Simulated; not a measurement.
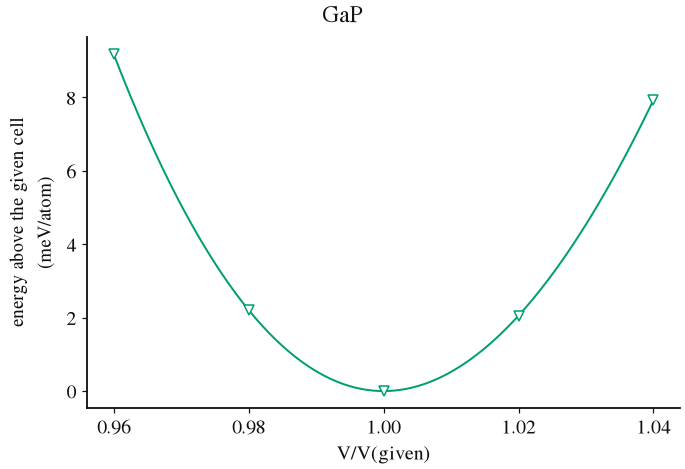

Plotted: energy above the given cell against V/V(given) for GaP, space group F-43m (No. 216).

The given structure:
```yaml
crystal:
  lattice:
    - [0.00000, 2.71924, 2.71924]
    - [2.71924, 0.00000, 2.71924]
    - [2.71924, 2.71924, 0.00000]
  atoms:
    - { symbol: Ga, position: [0.00000, 0.00000, 0.00000] }
    - { symbol: P, position: [0.75000, 0.75000, 0.75000] }
```

How it was computed, with an electronic-structure code: plane-wave density functional theory, PAW datasets, Gaussian smearing 0.05 eV: equation of state, the given cell scaled in volume with shape and atoms relaxed at each volume (as far as symmetry leaves them free); third-order Birch-Murnaghan fit. Level: PBEsol, no spin polarisation.

PAW set soft_2; wave cutoff 420 eV; k mesh 10×10×10; symmetry use detected.

V(given) is 20.11 Å³/atom.

From this curve and the settings, what does the calculation give for the pressure and gap on the k mesh at the same points?

The pressure falls from 3.799 GPa at V/V(given) 0.96 to −3.051 GPa at 1.04, and changes sign near 1.00. The gap on the k mesh stays open and runs from 1.397 eV at V/V(given) 0.96 to 1.480 eV at 1.04, with its largest value, 1.503 eV, at 1.02.

| V/V(given) | pressure (GPa) | gap on the k mesh (eV) |
| --- | --- | --- |
| 0.96 | 3.799 | 1.397 |
| 0.98 | 1.796 | 1.435 |
| 1.00 | 0.001 | 1.470 |
| 1.02 | −1.609 | 1.503 |
| 1.04 | −3.051 | 1.480 |

Cost: 5 of the runs behind this (PBEsol single point; inputs of 2 atoms) took 1.3 to 6.1 s of wall time each (median 1.4 s), on 4 threads (processor not recorded). The program was a development build.
